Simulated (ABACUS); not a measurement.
## A series of single points on Sn2Pt

System: Sn2Pt (Fm-3m, 3 atoms in the cell).
Method: Kohn-Sham DFT of a periodic cell, PBE, PseudoDojo NC SR 0.4.1 PBE standard, no spin polarisation (ABACUS 3.10.1).

The 7 runs differ only in the geometry, by an even scaling of the cell at fixed fractional positions. The structure derives from an entry of the Crystallography Open Database.

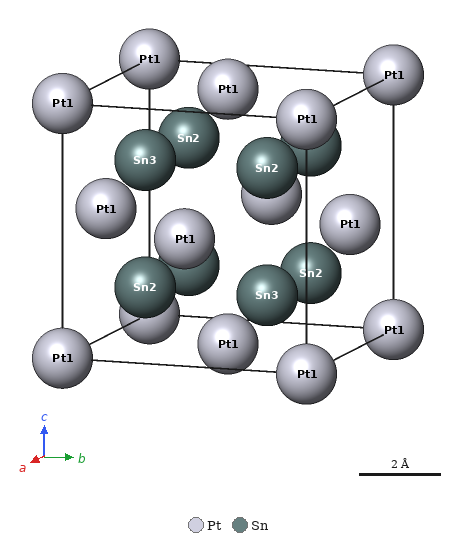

Figure 1. The structure of run 4 (spheres-only view of the cell 4 times as large as that of the calculation, set on its symmetry axes, seen slightly off an axis; atoms are numbered from 1 in the order of the input).

## The input of run 4
```
INPUT_PARAMETERS
suffix              Sn2Pt
calculation         scf
basis_type          pw
pseudo_dir          ./
symmetry            1
dft_functional      pbe
ecutwfc             84
pseudo_rcut         10
nspin               1
nbands              28
ks_solver           dav
smearing_method     fd
smearing_sigma      0.00367493
scf_thr             1e-08
scf_nmax            100
mixing_type         broyden
mixing_beta         0.7
cal_force           1
cal_stress          1
kpar                4
```

## File STRU of run 4
```
ATOMIC_SPECIES
Pt 195.0840 Pt.upf
Sn 118.7100 Sn.upf

LATTICE_CONSTANT
1.8897261246

LATTICE_VECTORS
0.0000000000 3.2125000000 3.2125000000
3.2125000000 0.0000000000 3.2125000000
3.2125000000 3.2125000000 0.0000000000

ATOMIC_POSITIONS
Direct

Pt
0.0
1
0.0000000000 0.0000000000 0.0000000000 1 1 1

Sn
0.0
2
0.7500000000 0.7500000000 0.7500000000 1 1 1
0.2500000000 0.2500000000 0.2500000000 1 1 1
```

## File KPT of run 4
```
K_POINTS
0
Gamma
7 7 7 0 0 0
```

Command:
```bash
OMP_NUM_THREADS=1 mpirun -np 4 abacus > log
```

Run 2 differs from it as follows:
```diff
-0.0000000000 3.2125000000 3.2125000000
-3.2125000000 0.0000000000 3.2125000000
-3.2125000000 3.2125000000 0.0000000000
+0.0000000000 3.1690825155 3.1690825155
+3.1690825155 0.0000000000 3.1690825155
+3.1690825155 3.1690825155 0.0000000000
```

## Results, with one run withheld

```tsv
run	volume per atom (Å³)	free energy per atom, from the lowest run given (meV)	pressure (GPa)
1	20.776	119.22	15.92
2	21.218	?	?
3	21.660	49.71	9.48
4	22.102	27.34	6.75
5	22.544	12.10	4.31
6	22.986	3.22	2.14
7	23.428	0.00	0.21
```

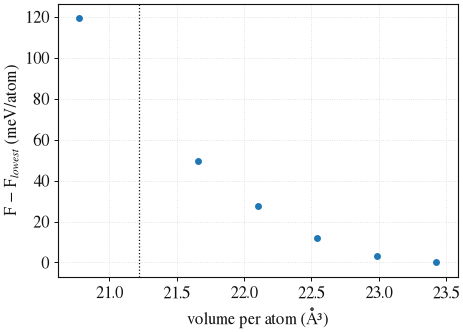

Figure 2. Free energy per atom of the runs given; the dotted line marks run 2.

Fit the runs given and predict run 2.

A cubic polynomial in V^(−2/3) (the Birch–Murnaghan form), fitted to the 6 runs given, misses them by at most 0.01 meV per atom. With x = V^(−2/3) − 0.12652 Å⁻², it reads F = 22.583 + 10005 x + 1.1248e+06 x² + 3.9565e+06 x³ (meV per atom). At run 2 it gives 80.01 meV per atom, and the run itself gives 80.04. The slope of the fit gives a pressure −dF/dV of 12.54 GPa there, and the run prints 12.53 GPa. The fit has no minimum inside this range.

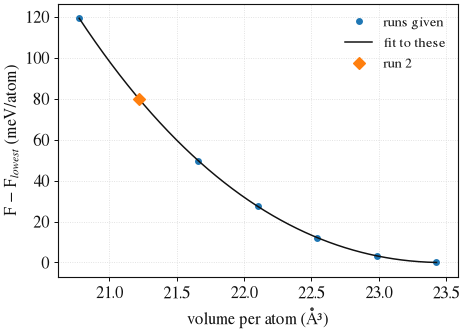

Figure 3. The fit and the withheld run.

## Some lines of the output (run 2)
```
[...]
                          Volume (Bohr^3) = 429.563
                             Volume (A^3) = 63.6546
 E_Fermi        1.1776389126         16.0225993983
 E_Fermi        1.1511955375         15.6628188218
 E_Fermi        1.1677523228         15.8880854428
 E_Fermi        1.1648315945         15.8483468956
 E_Fermi        1.1654438571         15.8566771561
 E_Fermi        1.1655953176         15.8587378821
 E_KS(sigma->0) -576.4930711394      -7843.5906250150
 E_Fermi        1.1656292340         15.8591993372
 final etot is -7843.5952578 eV
 EFERMI = 15.859199337 eV
 TOTAL-PRESSURE: 125.287246 KBAR
 !FINAL_ETOT_IS -7843.5952578484993865 eV
```

Notes: Spin–orbit coupling is left out, which matters for Pt.

Time and hardware: 7 timed runs behind this (PBE equation of state; inputs of 3 atoms) took 17 to 26 s of wall time each (median 25 s), on 4 MPI ranks of Intel Xeon Platinum 8259CL (Skylake/Cascade Lake). The hosts were shared with other jobs.
